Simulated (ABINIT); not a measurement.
NbB2: geometry relaxation (part 1 of 3)

System: NbB2 (P6/mmm, 3 atoms in the cell).
Method: Kohn-Sham DFT of a periodic cell, LDA, JTH PAW LDA v2.0, no spin polarisation (ABINIT 10.8.3).

The structure derives from an entry of the Crystallography Open Database.

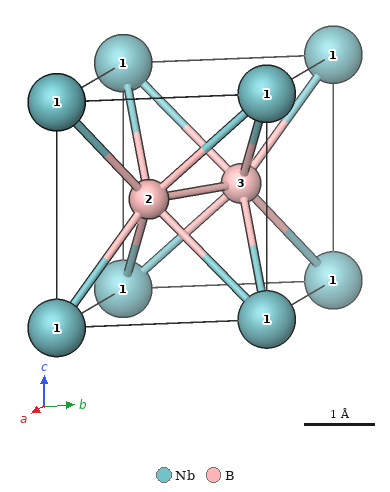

**Figure 1.** The input geometry (ball-and-stick view of the cell of the calculation, seen slightly off an axis; atoms are numbered from 1 in the order of the input). An atom can appear more than once, as a periodic image. Near neighbours in the periodic cell (some may lie outside the picture): Nb has 12 B at 2.43 Å; B has 3 B at 1.78 Å and 6 Nb at 2.43 Å.

## Key numbers

```json
{"quantity": "outcome", "value": "converged"}
{"quantity": "space group (tolerance 0.01 Å)", "value": "P6/mmm (191)"}
{"quantity": "electrons treated", "value": "19"}
{"quantity": "free energy", "value": "−1729.6869 eV"}
{"quantity": "Fermi energy", "value": "15.145 eV"}
{"quantity": "gap on the k-point mesh", "value": "none (metallic)"}
{"quantity": "pressure", "value": "0.00 GPa"}
{"quantity": "final volume", "value": "26.84 Å³"}
{"quantity": "largest force (length of the vector) at the end", "value": "under 0.001 eV/Å"}
{"quantity": "final cell", "value": "a = 3.073 Å, b = 3.073 Å, c = 3.282 Å, α = 90.00°, β = 90.00°, γ = 120.00°"}
{"quantity": "hardware", "value": "1 thread of Arm Neoverse V1, 24 GiB of memory available, shared host"}
```

## The input
```
# Pseudopotentials
pp_dirpath "./"
pseudos "Nb.LDA_PW-JTH.xml, B.LDA_PW-JTH.xml"

# Structure
acell 3*1.0 Angstrom
rprim
     3.0860000000     0.0000000000     0.0000000000
    -1.5430000000     2.6725543961     0.0000000000
     0.0000000000     0.0000000000     3.3060000000
ntypat 2
znucl 41 5
natom 3
typat 1 2 2
chkprim 0
chksymtnons 0
tolsym 1.0e-6
xred
            0.0            0.0            0.0
            2/3            1/3            1/2
            1/3            2/3            1/2

# Plane-wave basis
ecut 16.0
pawecutdg 32.0
pawovlp -1
ecutsm 0.5

# k points
kptopt 1
ngkpt 8 8 6
nshiftk 1
shiftk 0.0 0.0 0.0

# Exchange and correlation
ixc 7

# Bands and occupations
nband 14
occopt 3
tsmear 0.05 eV

# SCF cycle
nstep 80
tolvrs 1.0e-10

# Output
iomode 3
prteig 0
prtebands 0
prtwf 0
prtden 0

# Relaxation
ionmov 2
optcell 2
ntime 50
tolmxf 2.0e-5
dilatmx 1.08
```

Launched with:
```bash
abinit run.abi > log 2>&1
```

## Output
```
.Version 10.8.3 of ABINIT
 Symmetries : space group P6/m m m (#191); Bravais hP (primitive hexag.)
================================================================================
 Values of the parameters that define the memory need of the present run
     intxc =       0    ionmov =       2      iscf =      17    lmnmax =      18
     lnmax =       6     mgfft =      27  mpssoang =       3    mqgrid =    3001
     natom =       3  nloc_mem =       2    nspden =       1   nspinor =       1
    nsppol =       1      nsym =      24    n1xccc =       1    ntypat =       2
    occopt =       3   xclevel =       1
       mpw =         718          nfft =       15552          nkpt =          40
 PAW method is used; the additional fine FFT grid is defined by:
   mgfftf=        36    nfftf =     46656
================================================================================
================================================================================

--------------------------------------------------------------------------------
------------- Echo of variables that govern the present computation ------------
--------------------------------------------------------------------------------
 -outvars: echo values of preprocessed input variables --------
            acell      1.8897261259E+00  1.8897261259E+00  1.8897261259E+00 Bohr
              amu      9.29063800E+01  1.08110000E+01
          chkprim           0
      chksymtnons           0
          dilatmx      1.08000000E+00
             ecut      1.60000000E+01 Hartree
           ecutsm      5.00000000E-01 Hartree
           ionmov           2
              ixc           7
         kptrlatt        8    0    0      0    8    0      0    0    6
          kptrlen      3.74846074E+01
            natom           3
            nband          14
            ngfft          24      24      27
          ngfftdg          36      36      36
             nkpt          40
            nstep          80
             nsym          24
            ntime          50
           ntypat           2
           occopt           3
          optcell           2
        pawecutdg      3.20000000E+01 Hartree
          pawovlp     -1.0000000000E+00
           prtden           0
        prtebands           0
           prteig           0
            prtwf           0
            rprim      3.0860000000E+00  0.0000000000E+00  0.0000000000E+00
                      -1.5430000000E+00  2.6725543961E+00  0.0000000000E+00
                       0.0000000000E+00  0.0000000000E+00  3.3060000000E+00
          spgroup         191
           tolmxf      2.00000000E-05
           tolsym      1.00000000E-06
           tolvrs      1.00000000E-10
           tsmear      1.83746611E-03 Hartree
            typat      1  2  2
           useylm           1
           xangst      0.0000000000E+00  0.0000000000E+00  0.0000000000E+00
                       1.5430000000E+00  8.9085146537E-01  1.6530000000E+00
                      -3.2574975849E-17  1.7817029307E+00  1.6530000000E+00
            xcart      0.0000000000E+00  0.0000000000E+00  0.0000000000E+00
                       2.9158474123E+00  1.6834652884E+00  3.1237172861E+00
                      -6.1557782912E-17  3.3669305768E+00  3.1237172861E+00
             xred      0.0000000000E+00  0.0000000000E+00  0.0000000000E+00
                       6.6666666667E-01  3.3333333333E-01  5.0000000000E-01
                       3.3333333333E-01  6.6666666667E-01  5.0000000000E-01
            znucl       41.00000    5.00000

================================================================================

 chkinp: Checking input parameters for consistency.

================================================================================
== DATASET  1 ==================================================================

--- !DatasetInfo
iteration_state: {dtset: 1, }
dimensions: {natom: 3, nkpt: 40, mband: 14, nsppol: 1, nspinor: 1, nspden: 1, mpw: 718, }
cutoff_energies: {ecut:  16.0, pawecutdg:  32.0, }
electrons: {nelect:   1.90000000E+01, charge:   0.00000000E+00, occopt:   3.00000000E+00, tsmear:   1.83746611E-03, }
meta: {optdriver: 0, ionmov: 2, optcell: 2, iscf: 17, paral_kgb: 0, }
...

 Exchange-correlation functional for the present dataset will be:
  LDA: Perdew-Wang 92 LSD fit to Ceperley-Alder data - ixc=7
  J.P.Perdew and Y.Wang, PRB 45, 13244 (1992)

 Real(R)+Recip(G) space primitive vectors, cartesian coordinates (Bohr,Bohr^-1):
 R(1)=  5.8316948  0.0000000  0.0000000  G(1)=  0.1714767  0.0990021  0.0000000
 R(2)= -2.9158474  5.0503959  0.0000000  G(2)=  0.0000000  0.1980043  0.0000000
 R(3)=  0.0000000  0.0000000  6.2474346  G(3)=  0.0000000  0.0000000  0.1600657
 Unit cell volume ucvol=  1.8400174E+02 bohr^3
 Angles (23,13,12)=  9.00000000E+01  9.00000000E+01  1.20000000E+02 degrees

 Coarse grid specifications (used for wave-functions):

 getcut: wavevector=  0.0000  0.0000  0.0000  ngfft=  24  24  27
         ecut(hartree)=     18.662   => boxcut(ratio)=   2.11625

 Fine grid specifications (used for densities):

 getcut: wavevector=  0.0000  0.0000  0.0000  ngfft=  36  36  36
         ecut(hartree)=     37.325   => boxcut(ratio)=   2.09526

--- Pseudopotential description ------------------------------------------------
- pspini: atom type   1  psp file is ./Nb.LDA_PW-JTH.xml
 Pseudopotential format is: paw10
 basis_size (lnmax)=  6 (lmn_size= 18), orbitals=   0   0   1   1   2   2
 Spheres core radius: rc_sph= 2.22094190
 Shapefunction is BESSEL type: shapef(r,l)=aa(1,l)*jl(q(1,l)*r)+aa(2,l)*jl(q(2,l)*r)
 Radius for shape functions =  1.90969629
 Compensation charge density is not taken into account in XC energy/potential

- pspini: atom type   2  psp file is ./B.LDA_PW-JTH.xml
 Pseudopotential format is: paw10
 basis_size (lnmax)=  4 (lmn_size=  8), orbitals=   0   0   1   1
 Spheres core radius: rc_sph= 1.70616958
 Shapefunction is SIN type: shapef(r)=[sin(pi*r/rshp)/(pi*r/rshp)]**2
 Radius for shape functions =  1.40269776
 Compensation charge density is not taken into account in XC energy/potential

   4.47032233E+02                                ecore*ucvol(ha*bohr**3)
--------------------------------------------------------------------------------

================================================================================

=== [ionmov= 2] Broyden-Fletcher-Goldfarb-Shanno method (forces)
================================================================================

--- Iteration: ( 1/50) Internal Cycle: (1/1)
--------------------------------------------------------------------------------

---SELF-CONSISTENT-FIELD CONVERGENCE--------------------------------------------

--- !BeginCycle
iteration_state: {dtset: 1, itime: 1, icycle: 1, }
solver: {iscf: 17, nstep: 80, nline: 4, wfoptalg: 10, }
tolerances: {tolvrs: 1.00E-10, }
...

     iter   Etot(hartree)      deltaE(h)  residm     nres2
 ETOT  1  -63.515475432405    -6.352E+01 4.114E-01 2.489E+01
 ETOT  2  -63.568214167251    -5.274E-02 1.914E-02 4.192E+00
 ETOT  3  -63.564393855495     3.820E-03 3.993E-03 3.927E-01
 ETOT  4  -63.564610708972    -2.169E-04 2.430E-03 7.540E-03
 ETOT  5  -63.564587264972     2.344E-05 1.074E-03 9.034E-04
 ETOT  6  -63.564587361758    -9.679E-08 1.668E-03 2.381E-04
 ETOT  7  -63.564586946683     4.151E-07 1.683E-04 4.354E-06
 ETOT  8  -63.564586950198    -3.515E-09 2.184E-04 6.646E-07
 ETOT  9  -63.564586950193     5.016E-12 1.264E-04 6.020E-07
 ETOT 10  -63.564586947828     2.365E-09 4.694E-05 9.664E-09
 ETOT 11  -63.564586947849    -2.073E-11 1.659E-04 4.564E-10
 ETOT 12  -63.564586947848     1.130E-12 3.396E-05 1.087E-10
 ETOT 13  -63.564586947847     5.542E-13 2.087E-04 2.660E-12

 At SCF step   13       nres2   =  2.66E-12 < tolvrs=  1.00E-10 =>converged.

 Cartesian components of stress tensor (hartree/bohr^3)
  sigma(1 1)=  1.58844911E-04  sigma(3 2)=  0.00000000E+00
  sigma(2 2)=  1.58844911E-04  sigma(3 1)=  0.00000000E+00
  sigma(3 3)=  1.67149775E-04  sigma(2 1)=  0.00000000E+00

--- !ResultsGS
iteration_state: {dtset: 1, itime: 1, icycle: 1, }
comment   : Summary of ground state results
lattice_vectors:
- [  5.8316948,   0.0000000,   0.0000000, ]
- [ -2.9158474,   5.0503959,   0.0000000, ]
- [  0.0000000,   0.0000000,   6.2474346, ]
lattice_lengths: [   5.83169,    5.83169,    6.24743, ]
lattice_angles: [ 90.000,  90.000, 120.000, ] # degrees, (23, 13, 12)
lattice_volume:   1.8400174E+02
convergence: {deltae:  5.542E-13, res2:  2.660E-12, residm:  2.087E-04, diffor: null, }
etotal    :  -6.35645869E+01
entropy   :   0.00000000E+00
fermie    :   5.47059891E-01
cartesian_stress_tensor: # hartree/bohr^3
- [  1.58844911E-04,   0.00000000E+00,   0.00000000E+00, ]
- [  0.00000000E+00,   1.58844911E-04,   0.00000000E+00, ]
- [  0.00000000E+00,   0.00000000E+00,   1.67149775E-04, ]
pressure_GPa:  -4.7548E+00
xred      :
- [  0.0000E+00,   0.0000E+00,   0.0000E+00, Nb]
- [  6.6667E-01,   3.3333E-01,   5.0000E-01,  B]
- [  3.3333E-01,   6.6667E-01,   5.0000E-01,  B]
cartesian_forces: # hartree/bohr
- [  9.61929202E-31,   5.55370084E-31,  -0.00000000E+00, ]
- [ -4.80964601E-30,   5.55370084E-31,  -0.00000000E+00, ]
- [  3.84771681E-30,  -1.11074017E-30,  -0.00000000E+00, ]
force_length_stats: {min:   1.11074017E-30, max:   4.84160414E-30, mean:   3.31905831E-30, }
...

 Integrated electronic density in atomic spheres:
 ------------------------------------------------
 Atom  Sphere_radius  Integrated_density
    1        2.22094         10.27614370
    2        1.70617          1.90427242
    3        1.70617          1.90427242

---OUTPUT-----------------------------------------------------------------------

 Cartesian coordinates (xcart) [bohr]
  0.00000000000000E+00  0.00000000000000E+00  0.00000000000000E+00
  2.91584741227571E+00  1.68346528840662E+00  3.12371728612556E+00
 -6.15577829119041E-17  3.36693057681324E+00  3.12371728612556E+00
 Reduced coordinates (xred)
  0.00000000000000E+00  0.00000000000000E+00  0.00000000000000E+00
  6.66666666666667E-01  3.33333333333333E-01  5.00000000000000E-01
  3.33333333333333E-01  6.66666666666667E-01  5.00000000000000E-01
 Cartesian forces (fcart) [Ha/bohr]; max,rms= 4.80965E-30 2.12691E-30 (free atoms)
  9.61929201888546E-31  5.55370083647304E-31 -0.00000000000000E+00
 -4.80964600944273E-30  5.55370083647304E-31 -0.00000000000000E+00
  3.84771680755418E-30 -1.11074016729461E-30 -0.00000000000000E+00
 Gradient of E wrt nuclear positions in reduced coordinates (gred)
 -5.60967754823831E-30  1.64730589868075E-47 -0.00000000000000E+00
  2.80483877411915E-29 -1.68290326447149E-29 -0.00000000000000E+00
 -2.24387101929532E-29  1.68290326447149E-29 -0.00000000000000E+00
 Scale of Primitive Cell (acell) [bohr]
  1.88972612590778E+00  1.88972612590778E+00  1.88972612590778E+00
 Real space primitive translations (rprimd) [bohr]
  5.83169482455142E+00  0.00000000000000E+00  0.00000000000000E+00
 -2.91584741227571E+00  5.05039586521987E+00  0.00000000000000E+00
  0.00000000000000E+00  0.00000000000000E+00  6.24743457225113E+00
 Unitary Cell Volume (ucvol) [Bohr^3]=  1.84001738511443E+02
 Angles (23,13,12)= [degrees]
  9.00000000000000E+01  9.00000000000000E+01  1.19999999999803E+02
 Lengths [Bohr]
  5.83169482455142E+00  5.83169482458615E+00  6.24743457225113E+00
 Stress tensor in cartesian coordinates (strten) [Ha/bohr^3]
  1.58844910855726E-04  0.00000000000000E+00  0.00000000000000E+00
  0.00000000000000E+00  1.58844910643502E-04  0.00000000000000E+00
  0.00000000000000E+00  0.00000000000000E+00  1.67149774668128E-04
 Total energy (etotal) [Ha]= -6.35645869478475E+01

--- Iteration: ( 2/50) Internal Cycle: (1/1)
--------------------------------------------------------------------------------

---SELF-CONSISTENT-FIELD CONVERGENCE--------------------------------------------

--- !BeginCycle
iteration_state: {dtset: 1, itime: 2, icycle: 1, }
solver: {iscf: 17, nstep: 80, nline: 4, wfoptalg: 10, }
tolerances: {tolvrs: 1.00E-10, }
...

     iter   Etot(hartree)      deltaE(h)  residm     nres2
 ETOT  1  -63.566392866943    -6.357E+01 2.095E-02 5.791E-01
 ETOT  2  -63.565162852227     1.230E-03 2.319E-04 1.730E-01
 ETOT  3  -63.564803756835     3.591E-04 6.139E-05 2.946E-03
 ETOT  4  -63.564818526768    -1.477E-05 7.214E-05 3.251E-04
 ETOT  5  -63.564818528103    -1.335E-09 3.699E-05 1.016E-05
 ETOT  6  -63.564818513848     1.425E-08 5.016E-05 1.343E-06
 ETOT  7  -63.564818511303     2.545E-09 2.812E-05 9.031E-08
 ETOT  8  -63.564818511289     1.361E-11 3.666E-05 1.804E-09
 ETOT  9  -63.564818511289    -3.340E-13 2.029E-05 5.559E-11

 At SCF step    9       nres2   =  5.56E-11 < tolvrs=  1.00E-10 =>converged.

 Cartesian components of stress tensor (hartree/bohr^3)
  sigma(1 1)=  3.77626118E-06  sigma(3 2)=  0.00000000E+00
  sigma(2 2)=  3.77626096E-06  sigma(3 1)=  0.00000000E+00
  sigma(3 3)=  2.34851280E-05  sigma(2 1)=  0.00000000E+00

--- !ResultsGS
iteration_state: {dtset: 1, itime: 2, icycle: 1, }
comment   : Summary of ground state results
lattice_vectors:
- [  5.8039048,   0.0000000,   0.0000000, ]
- [ -2.9019524,   5.0263290,   0.0000000, ]
- [  0.0000000,   0.0000000,   6.2161069, ]
lattice_lengths: [   5.80390,    5.80390,    6.21611, ]
lattice_angles: [ 90.000,  90.000, 120.000, ] # degrees, (23, 13, 12)
lattice_volume:   1.8133835E+02
convergence: {deltae: -3.340E-13, res2:  5.559E-11, residm:  2.029E-05, diffor: null, }
etotal    :  -6.35648185E+01
entropy   :   0.00000000E+00
fermie    :   5.55907886E-01
cartesian_stress_tensor: # hartree/bohr^3
- [  3.77626118E-06,   0.00000000E+00,   0.00000000E+00, ]
- [  0.00000000E+00,   3.77626096E-06,   0.00000000E+00, ]
- [  0.00000000E+00,   0.00000000E+00,   2.34851280E-05, ]
pressure_GPa:  -3.0439E-01
xred      :
- [  2.1993E-31,   1.0997E-31,   0.0000E+00, Nb]
- [  6.6667E-01,   3.3333E-01,   5.0000E-01,  B]
- [  3.3333E-01,   6.6667E-01,   5.0000E-01,  B]
cartesian_forces: # hartree/bohr
- [ -0.00000000E+00,  -0.00000000E+00,  -0.00000000E+00, ]
- [  2.89960523E-30,  -1.67408786E-30,  -0.00000000E+00, ]
- [ -2.89960523E-30,   1.67408786E-30,  -0.00000000E+00, ]
force_length_stats: {min:   0.00000000E+00, max:   3.34817572E-30, mean:   2.23211715E-30, }
...

 Integrated electronic density in atomic spheres:
 ------------------------------------------------
 Atom  Sphere_radius  Integrated_density
    1        2.22094         10.29366355
    2        1.70617          1.91830146
    3        1.70617          1.91830146
```
